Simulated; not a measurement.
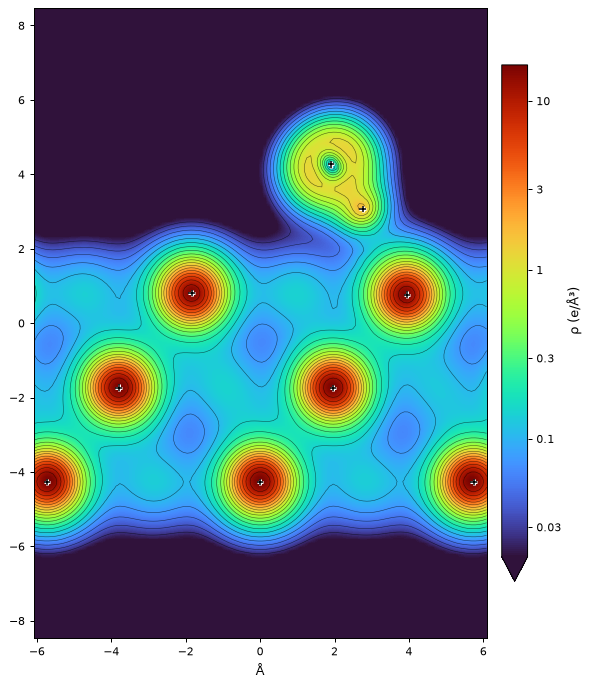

The valence electron density on a plane through atoms (crosses mark nuclei in the plane).

All numbers below come from an electronic-structure code, DFT PBE+D3(BJ), scalar-relativistic, plane waves, PAW.

Candidates:
A. HfS2, a = 3.61 Å, b = 3.61 Å, c = 5.77 Å, α = 90.00°, β = 90.00°, γ = 120.00°. Space group P-3m1; a cell that goes back to a database of computed crystals (as listed there, or changed since), not necessarily the ambient phase.
B. Sn12HBr (slab), a = 6.51 Å, b = 6.84 Å, c = 24.39 Å, α = 90.00°, β = 90.00°, γ = 118.45°. 

Which candidate gave the map?

Candidate B: Sn12HBr on the (110) plane of the calculation cell, a cut from vacuum to vacuum, which holds Sn, Br and H. Br–H (1.46 Å): the density is about 1.3 e/Å³ at the midpoint. Sn–H (2.59 Å): the density is about 0.22 e/Å³ at the midpoint.

Time and hardware: of two timed runs behind this (inputs of 3 to 14 atoms), the shorter needed 8.3 s of wall time and the longer 49 s, on 1 to 4 threads of AMD EPYC 9R14 (Zen 4) or Arm Neoverse V2. The hosts were shared, so the times are rough. The program was a development build.
